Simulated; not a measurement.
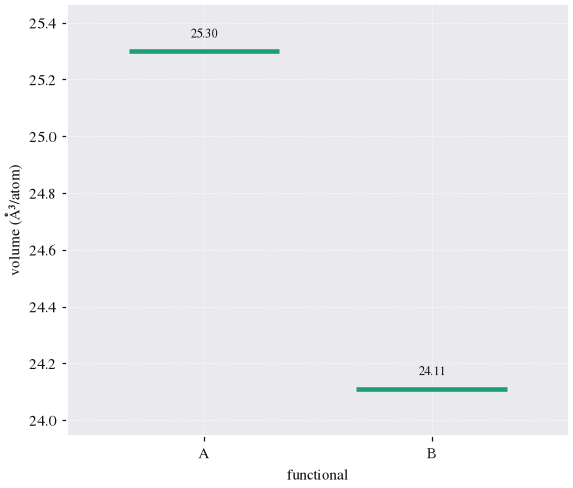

Plotted: volume by functional for OsCl₄, space group Cmmm (No. 65). The labels are replaced by letters. In alphabetical order the cases are: PBE+D3(BJ); PBEsol.

Cell as given: a = 5.749 Å, b = 5.749 Å, c = 3.560 Å, α = 90.00°, β = 90.00°, γ = 92.80°; 5 atoms.

Computed with an electronic-structure code: volume and cell lengths of one structure relaxed by several density functionals; plane waves with PAW datasets, Γ-centred k mesh. All runs: collinear spin. The state reached is ferromagnetic.

occupations Gaussian; smearing width 0.01 eV.

The space group named is that of the starting cell.

> Which letter stands for which functional?

A: PBEsol (25.3 Å³/atom); B: PBE+D3(BJ) (24.1 Å³/atom).

Note: a crossing between the sampled k points may be missed.

Of two of the runs behind this (inputs of 5 atoms), the shorter took 2.8 min of wall time and the longer 5.2 min, on one thread of Arm Neoverse V1. The hosts were shared, so the times are rough. The program was a development build.
